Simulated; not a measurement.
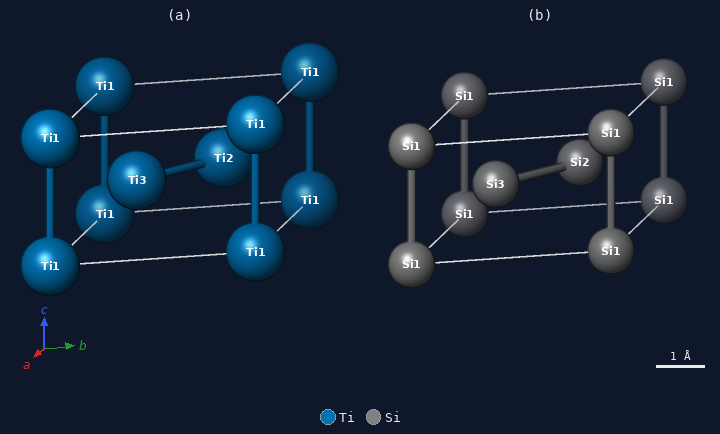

Left: crystalline Ti (set up in P6/mmm). Right: the same structure after one change, at the same scale. Style: ball-and-stick. Shown: the cell of the calculation, slightly off an axis.

Method: DFT PBEsol, scalar-relativistic, plane waves, PAW. Set-up: plane-wave cutoff 420 eV; occupations gaussian; smearing width 0.1 eV; no spin polarisation. The k-mesh is chosen for each cell (12×12×14, 12×12×16).

**What distinguishes the right structure from the left one?**

Every titanium atom is replaced by silicon, which gives Si. Cell and atoms are relaxed again (to zero pressure within 0.1 GPa, forces under 0.01 eV/Å).

**How do the computed properties respond?**

The volume per atom goes from 16.47 to 14.38 Å³. The drawn cell changes as follows: a = b 4.515 → 4.384 Å (−2.9 %), c 2.799 → 2.591 Å (−7.4 %); the volume changes by −12.7 %. The space group stays P6/mmm (No. 191).

Of two of the runs behind this (PBEsol cell relaxation; inputs of 3 atoms), the shorter needed 20 s of wall time and the longer 24 s, on one thread of Intel Xeon 6975P-C (Granite Rapids) or Intel Xeon Platinum 8259CL (Skylake/Cascade Lake). The hosts were shared, so the times are rough. The program was a development build.
